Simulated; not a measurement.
```
Ge Ga P
1.0
     5.50512    5.50512   -5.50512
    -5.50512   -5.50512   -5.50512
    -5.50512    5.50512    5.50512
Ge Ga P
1 15 16
Direct
  0.25000 0.50000 0.25000
  0.50167 0.25007 0.25000
  0.75000 0.00000 0.25000
  0.75000 0.50000 0.75000
  0.00007 0.50000 0.50167
  0.25000 0.25007 0.50167
  0.49993 0.00160 0.49993
  0.75160 0.74993 0.49993
  0.00007 0.75167 0.25000
  0.50167 0.50000 0.00007
  0.74840 0.24833 0.99833
  0.99833 0.24833 0.74840
  0.25000 0.00000 0.75000
  0.49993 0.74993 0.75160
  0.99833 0.99840 0.99833
  0.25000 0.75167 0.00007
  0.25000 0.50000 0.99611
  0.49956 0.24972 0.99972
  0.75016 0.00016 0.00044
  0.74984 0.50000 0.50028
  0.99611 0.50000 0.25000
  0.25000 0.24611 0.25000
  0.50028 0.99984 0.25000
  0.74984 0.75028 0.25000
  0.99972 0.74956 0.99972
  0.50028 0.50000 0.74984
  0.75016 0.25044 0.75016
  0.99972 0.24972 0.49956
  0.25000 0.99984 0.50028
  0.50389 0.75389 0.50389
  0.00044 0.00016 0.75016
  0.25000 0.75028 0.74984
```

Spin-polarised.

Method: DFT PBE, scalar-relativistic, plane waves, PAW.

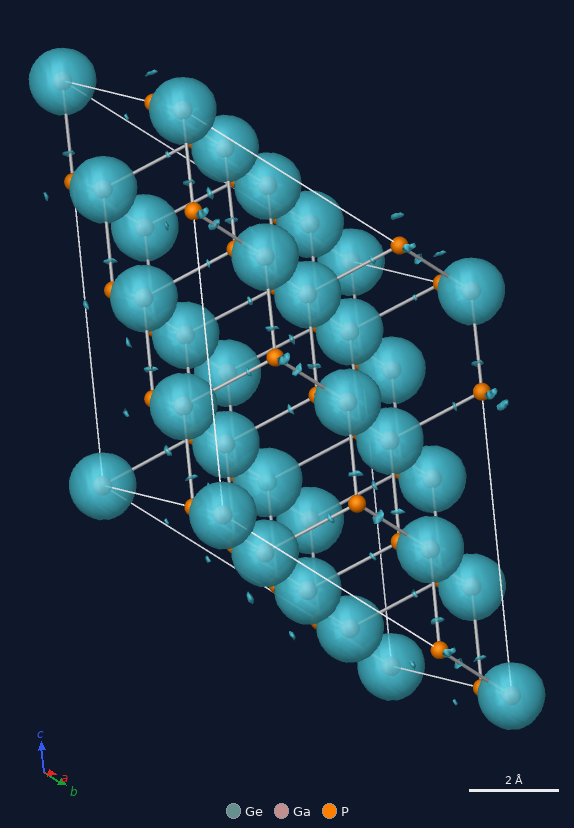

Ga₁₅GeP₁₆ (cell with a defect). Isosurface of the valence pseudo-density at 0.8 e/Å³ (cyan), seen at an oblique angle. Sticks mark near contacts.

The density is the valence pseudo-density of a PAW calculation; it isn't the true density close to the nuclei.

> Which contacts does the surface bridge?

At this value the density breaks into separate islands; it holds about 50 % of the electrons treated as valence (semicore included). It bridges none of the near contacts. It is pinched off along the shortest Ga–P (2.38 Å) and Ge–P (2.42 Å) contacts. On the grid the lowest density along these lines, outside the cores, is 0.51 e/Å³ (Ga–P, 2.38 Å) and 0.53 e/Å³ (Ge–P, 2.42 Å).

> Metal or insulator at this level of theory?

It has no gap at the Fermi level at this level of theory.

A run of the PBE relaxation behind this (32 atoms in its input) needed 97 s of wall time on 4 threads of Arm Neoverse V1, with a peak memory of 2.4 GiB. Launch command: `dft run input.yaml --threads 4 --pin off --max-ram 6144MiB --backend cpu --events-out ev --progress --plain --runs-dir out`. The host was shared, and the program was a development build.
